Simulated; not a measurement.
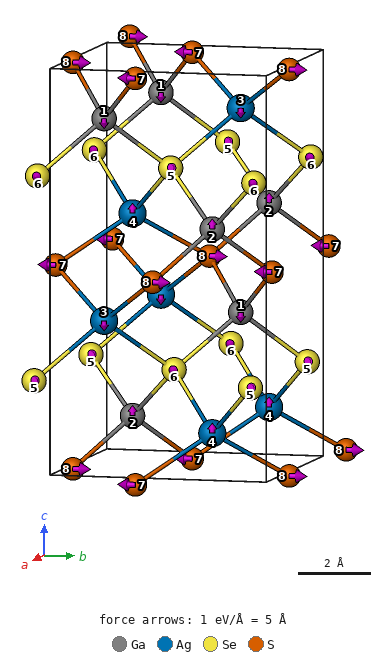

A changed version of a symmetric starting cell of GaAgSeS, with the computed forces as purple arrows. Besides, all lengths are scaled by +4.2 % (volume +13.3 %). A ball-and-stick model of the conventional cell (2 times the calculation's cell), seen slightly off an axis. Lengths and directions refer to the drawn axes.

All numbers below come from an electronic-structure code, DFT LDA, scalar-relativistic, plane waves, PAW. (plane-wave cutoff 420 eV; k-point mesh 8 × 8 × 8; occupations gaussian; smearing width 0.05 eV; no spin polarisation)

Where do the forces point?

The atoms keep their fractional coordinates. No relaxation follows. The starting cell wasn't computed here and needn't be at equilibrium, so pressure and forces aren't due to the change alone. The pressure is −9.5 GPa (not all of it need come from the change, since the unchanged cell can be under pressure at this level too). The principal stresses (compression positive) are −8.9 GPa along c, −9.7 GPa along a, −9.8 GPa along b. The largest forces, 0.11 eV/Å, act on S7 and S8; on S7 it points along −b. Near-neighbour distances before and after: Ag–Se 2.660 → 2.773 Å, Ag–S 2.602 → 2.712 Å, Ga–Se 2.442 → 2.546 Å, Ga–S 2.325 → 2.424 Å. The space group stays I2_12_12_1 (No. 24).

Run time: the LDA single point behind this (8 atoms in its input) needed 4.3 min (wall time) on one thread of Intel Xeon at 2.5 GHz (Skylake/Cascade Lake), with a peak memory of 1.1 GiB. Launch command: `dft run input.yaml --threads 1 --pin off --max-ram 2560MiB --backend cpu --events-out ev --progress --plain --runs-dir out`. The host was shared, and the program was a development build.
